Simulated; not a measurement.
**Run report: Pt, single-point calculation (part 2 of 2)**

Continued. System: Pt (Fm-3m, 27 atoms in the cell). Method: DFT, PBE, plane waves, PAW, no spin polarisation; cutoff 420 eV, 4×4×4 k-mesh, Gaussian smearing of 0.1 eV. The structure derives from a Materials Project entry. It belongs to a series of runs on one base structure; here: the perfect crystal in a cell of 27 atoms. The settings are looser than a standard set-up, so the numbers are not reference values.

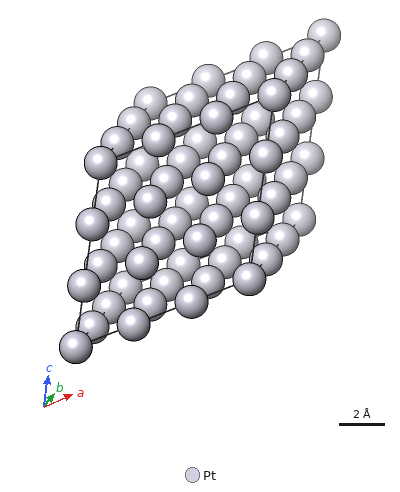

*The structure (spheres-only view of the cell of the calculation, seen slightly off an axis).*

The program's output, continued:
```
  k-point 1: bands = ["-76.0723", "-76.0603", "-76.0545", "-76.0545", "-76.0545", "-76.0505", "-76.0505", "-76.0505", "-76.0504", "-76.0504", ... 82 levels left out ..., "-30.1488", "-30.1488", "-30.1474", "-30.1474", "-30.1474", "-30.1408", "-30.1408", "-30.1408", "-30.1398", "-30.1398", "-30.1398", "-30.1226", "-30.1226", "-30.1204", "-30.0963", "-30.0963", "12.7255", "14.4511", "15.1905", "15.1905", "15.1905", "15.3100", "15.4616", "15.4616", "15.4616", "15.7546", "15.7546", "15.7546", "15.9396",
      "15.9396", "15.9396", "16.3769", "16.3769", "16.3769", "16.4579", "16.4579", "16.4579", "16.8318", "16.8318", "16.8318", "16.8958", "16.8958", "16.8958", "16.8958", "16.8958", "16.8958", "16.9681", "16.9681", "16.9681", "17.1529", "17.1529", "17.1529", "17.5912", "17.5912", "17.5912", "17.5912", "17.5912", "17.5912", "17.9197", "17.9197", "17.9197", "18.3817", "18.4399", "18.4399", "18.4399", "18.5462", "18.5462", "18.5462", "18.5980",
      "18.6199", "18.6199", "18.6199", "18.6199", "18.6199", "18.6199", "18.7123", "18.7123", "18.7123", "18.7213", "18.7213", "18.8132", "18.8132", "18.8600", "18.8600", "18.8600", "18.9748", "18.9748", "18.9748", "19.0659", "19.0659", "19.1608", "19.1608", "19.1608", "19.2694", "19.2694", "19.2694", "19.2742", "19.2742", "19.2742", "19.5016", "19.5016", "19.5016", "19.9433", "19.9433", "19.9433", "20.3864", "20.3864", "20.3864", "20.3864",
      "20.3864", "20.3864", "20.4425", "20.4425", "20.4425", "20.5439", "20.5439", "20.5439", "20.6925", "20.6925", "20.8345", "20.9073", "20.9073", "20.9073", "20.9209", "20.9209", "21.2622", "21.2622", "21.2622", "21.2705", "21.2705", "21.2705", "21.3609", "21.3609", "21.3609", "21.3614", "21.3614", "21.3614", "21.4239", "21.4239", "21.4239", "21.6773", "21.6773", "21.6773", "21.8372", "21.8372", "21.8372", "21.9569", "21.9569", "21.9569",
      "21.9569", "21.9569", "21.9569", "22.0882", "22.0882", "22.2170", "22.2170", "22.2170", "22.3100", "22.3100", "22.3100", "22.5249", "22.5249", "22.5249", "22.8451", "22.8451", "22.8451", "25.2983", "25.2983", "25.2983", "26.8730", "26.8730", "26.8730", "26.8730", "26.8730", "26.8730", "27.8296", "27.8296", "27.8296", "28.3446", "28.3446", "28.3446", "29.3920", "29.4957", "29.4957", "29.4957", "29.4957", "29.4957", "29.4957", "30.6473",
      "30.6473", "30.6473", "31.3988", "31.3988", "31.3988", "32.8907", "32.8907", "32.8907", "33.0640", "33.0640", "33.0640"]
  k-point 2: bands = ["-76.0672", "-76.0672", "-76.0534", "-76.0534", "-76.0534", "-76.0534", "-76.0534", "-76.0534", "-76.0465", "-76.0465", ... 82 levels left out ..., "-30.1662", "-30.1662", "-30.1662", "-30.1662", "-30.1530", "-30.1530", "-30.1530", "-30.1530", "-30.1530", "-30.1530", "-30.1528", "-30.1528", "-30.1074", "-30.1074", "-30.1074", "-30.1074", "13.4728", "13.4728", "15.3213", "15.5071", "15.5071", "15.5071", "15.5071", "15.5071", "15.5071", "16.1140", "16.1140", "16.1140", "16.1140",
      "16.1140", "16.1140", "16.1427", "16.1427", "16.1427", "16.1427", "16.1427", "16.1427", "16.6709", "16.6709", "16.6709", "16.6709", "16.6709", "16.6709", "17.2159", "17.2159", "17.2159", "17.2159", "17.2159", "17.2159", "17.3320", "17.3320", "17.3320", "17.3320", "17.3320", "17.3320", "17.5874", "17.5874", "17.5874", "17.5874", "17.5874", "17.5874", "18.2962", "18.2962", "18.2962", "18.2962", "18.2962", "18.2962", "18.3725", "18.3725",
      "18.4544", "18.4544", "18.4544", "18.4544", "18.4544", "18.4544", "18.6516", "18.6516", "18.8160", "18.8160", "18.8160", "18.8160", "18.8160", "18.8160", "18.9324", "18.9324", "18.9324", "18.9324", "18.9324", "18.9324", "19.0220", "19.0220", "19.0220", "19.0220", "19.3582", "19.3582", "19.3582", "19.3582", "19.3582", "19.3582", "19.7383", "19.7383", "19.7383", "19.7383", "19.7383", "19.7383", "20.0564", "20.0564", "20.0564", "20.0564",
      "20.0564", "20.0564", "20.3064", "20.3064", "20.3064", "20.3064", "20.3064", "20.3064", "20.6517", "20.6517", "20.6517", "20.6517", "21.2005", "21.2005", "21.2005", "21.2005", "21.2005", "21.2005", "21.2850", "21.2850", "21.2850", "21.2850", "21.2850", "21.2850", "21.2959", "21.2959", "21.2959", "21.2959", "21.2959", "21.2959", "21.7973", "21.7973", "21.7973", "21.7973", "21.7973", "21.7973", "21.9408", "22.1650", "22.1650", "22.1650",
      "22.1650", "22.1650", "22.1650", "22.3261", "22.3261", "22.5226", "22.5226", "22.5226", "22.5226", "22.5226", "22.5226", "23.9568", "23.9568", "23.9568", "23.9568", "23.9568", "23.9568", "25.2444", "25.2444", "25.2444", "25.2444", "25.2444", "25.2444", "27.7144", "27.7144", "27.7144", "27.7144", "27.7144", "27.7144", "27.8618", "28.2040", "28.2040", "28.2040", "28.2040", "28.2040", "28.2040", "30.5777", "30.5777", "30.5777", "30.5777",
      "30.5777", "30.5777", "30.7232", "30.7232", "30.7232", "30.7232", "30.7232", "30.7232", "34.2556", "34.2556", "34.2556"]
  k-point 7: bands = ["-76.0631", "-76.0631", "-76.0631", "-76.0631", "-76.0511", "-76.0511", "-76.0511", "-76.0511", "-76.0442", "-76.0442", ... 82 levels left out ..., "-30.1687", "-30.1687", "-30.1687", "-30.1687", "-30.1448", "-30.1448", "-30.1448", "-30.1448", "-30.1434", "-30.1434", "-30.1434", "-30.1434", "-30.1182", "-30.1182", "-30.1182", "-30.1182", "14.1194", "14.1194", "14.1194", "14.1194", "15.8471", "15.8471", "15.9269", "15.9269", "15.9269", "15.9269", "16.0540", "16.0540", "16.0540",
      "16.0540", "16.2496", "16.2496", "16.4191", "16.4191", "16.4191", "16.4191", "16.4191", "16.4191", "16.4191", "16.4191", "16.6650", "16.6650", "16.6650", "16.6650", "16.9417", "17.0063", "17.0063", "17.0063", "17.0063", "17.6261", "17.6261", "17.6261", "17.6261", "17.7696", "17.7696", "17.7696", "17.7696", "17.7696", "17.7696", "17.7696", "17.7696", "17.9469", "17.9469", "17.9469", "17.9469", "17.9860", "17.9860", "18.1858", "18.1858",
      "18.1858", "18.1858", "18.4603", "18.4603", "18.4603", "18.4603", "18.4603", "18.4603", "18.4603", "18.4603", "18.5244", "18.5244", "18.5244", "18.5244", "18.9121", "18.9121", "18.9121", "18.9121", "19.1686", "19.1686", "19.1686", "19.1686", "19.2023", "19.2023", "19.2023", "19.2023", "19.4406", "19.4406", "19.4406", "19.4406", "19.8521", "19.8521", "19.8521", "19.8521", "20.0439", "20.0439", "20.0439", "20.0439", "20.0439", "20.0439",
      "20.0439", "20.0439", "20.1057", "20.1057", "20.1057", "20.1057", "20.1409", "20.1409", "20.1409", "20.1409", "20.3353", "20.3353", "20.3353", "20.3353", "20.4080", "21.1164", "21.1164", "21.1164", "21.1164", "21.1997", "21.1997", "21.1997", "21.1997", "21.2207", "21.2207", "21.9136", "21.9136", "22.0629", "22.0629", "22.0629", "22.0629", "22.0629", "22.0629", "22.0629", "22.0629", "22.2122", "22.2122", "22.2122", "22.2122", "22.3044",
      "22.3044", "22.3044", "22.3044", "22.7530", "22.7530", "22.7555", "22.8861", "22.8861", "22.8861", "22.8861", "24.2946", "24.2946", "24.2946", "24.2946", "24.2946", "24.2946", "24.2946", "24.2946", "25.0406", "25.0406", "25.0406", "25.0406", "25.8515", "25.8515", "26.1660", "26.1660", "26.1660", "26.1660", "27.6827", "27.6827", "27.6827", "27.6827", "29.1614", "30.1919", "30.1919", "30.3845", "30.3845", "30.6472", "30.6472", "30.6472",
      "30.6472", "30.6472", "30.6472", "30.6472", "30.6472", "31.0820", "31.0820", "31.0820", "31.0820", "32.9102", "32.9102"]
```

Key numbers:

```csv
quantity,value
outcome,converged
space group (tolerance 0.01 Å),Fm-3m (225)
electrons treated,486
free energy,−338121.6043 eV
Fermi energy,22.304 eV
gap on the k-point mesh,none (metallic)
pressure,0.11 GPa
largest force (length of the vector),under 0.001 eV/Å
wall time,47 s (CPU time 2.3 min)
peak memory,2.6 GiB
```

Remarks:

Settings noted for this run: the perfect crystal in a cell of 27 atoms. These settings are looser than, or depart from, a standard set-up, so the numbers are not reference values for this system. Spin–orbit coupling is left out, which matters for Pt.

Hardware used: 4 threads of AMD EPYC (Zen 3). The host was shared with other jobs. The program was a development build.
